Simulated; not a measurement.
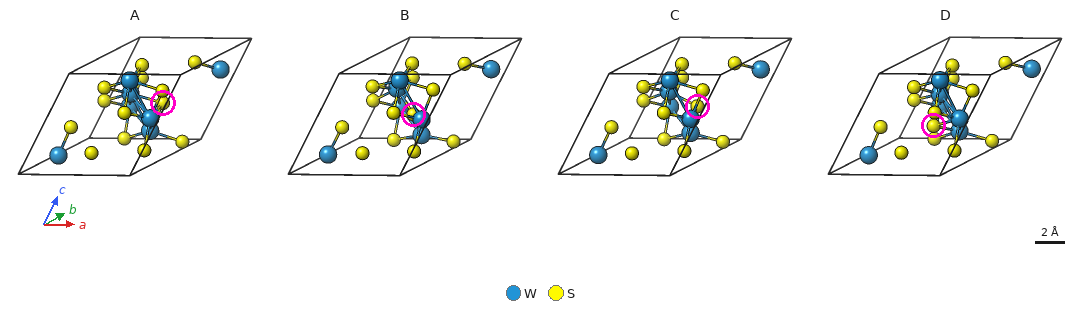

4 geometries from a converged minimum-energy path of a defect cell of composition W7S13 (cell charge +2) with an S vacancy (20 atoms in the cell), shuffled. Style: ball-and-stick. Shown: the reduced simulation cell (origin moved), from a free direction. The moving atom is ringed, with any periodic copies. Lengths and directions refer to the drawn axes. Bonds to atoms that aren't drawn are left out.

Method: DFT PBEsol, scalar-relativistic, plane waves, PAW. Run with plane-wave cutoff 420 eV; k-point mesh 3 × 3 × 3; Gaussian smearing 0.05 eV; 5 movable images; climbing image; force threshold 0.05 eV/Å; iteration limit 60.

> Which of them lies highest in energy?

B. In order along the path, whose images run from 0 to 6: A (image 0, 0.00 eV), C (image 1, +0.36 eV), B (image 3, +2.67 eV), D (image 6, −0.02 eV). It is a vacancy jump: a nearby atom moves into the empty site and leaves its own site empty. An S atom travels furthest, 3.23 Å from end to end, along [−1 −1 −1], on a straight line. At the highest image its nearest neighbour (W) is 2.19 Å away, against 2.37 Å at the start, and the surrounding atoms stand up to 0.43 Å off the mean of their end positions.

Limits of the set-up: the periodic images lie only 8.0 Å apart, so the values are limited by the cell's size; the cell is charged, on a uniform background, and energies carry no finite-size correction.

The run took 14 min on 4 threads of Arm Neoverse V2, with other jobs on the host, peak memory 3.2 GiB.
